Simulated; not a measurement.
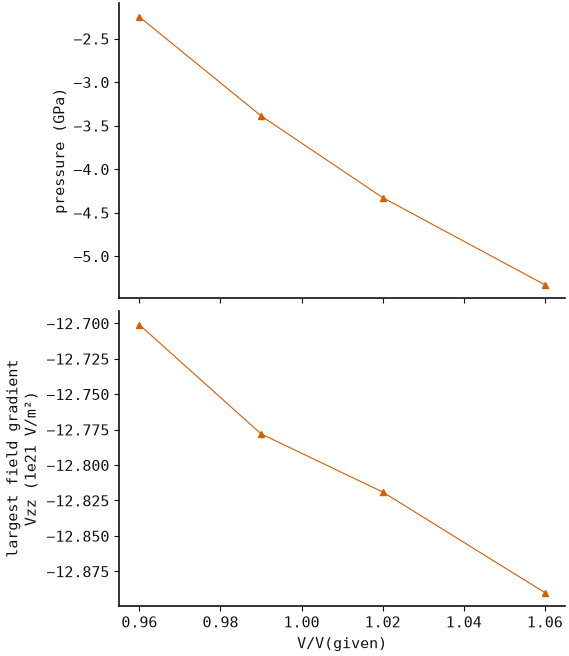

Figure. Pressure and largest field gradient Vzz against V/V(given) for BaGaSnH, space group P3m1 (No. 156).

V(given) is 24.76 Å³/atom.

The pressure falls from −2.250 GPa at V/V(given) 0.96 to −5.328 GPa at 1.06. The largest field gradient Vzz falls from −12.701 1e21 V/m² at V/V(given) 0.96 to −12.890 1e21 V/m² at 1.06.

Calculation: periodic Kohn-Sham DFT of a crystal at fixed atoms, scaled to the stated factor times the given cell; pressure positive in compression. Level: LDA.

method all-electron PAW; relativity scalar; k mesh 6×6×5; occupations Fermi–Dirac; smearing width 0.02 eV; nucleus Gaussian.

Cell as given: a = 4.591 Å, b = 4.591 Å, c = 5.426 Å, α = 90.00°, β = 90.00°, γ = 120.00°; 4 atoms.

Caveats: field gradient without spin-orbit coupling on heavy atoms; no spin-orbit coupling on heavy atoms; small gap, it may come from the mesh; the volumes run don't bracket the minimum of the energy, so any equilibrium value is extrapolated; the atomic fractions, and in a volume scan the shape, are frozen while scaling, which makes layered, chain and framework solids too stiff.

Cost: 4 timed runs behind this (inputs of 4 atoms) took 33 to 36 s of wall time each, on one thread of Arm Neoverse V1. Launch command: `dft run input.yaml --threads 1 --pin off --max-ram 4096MiB --backend cpu --events-out ev --progress --plain --runs-dir out`. The hosts were shared, so the times are rough. The program was a development build.
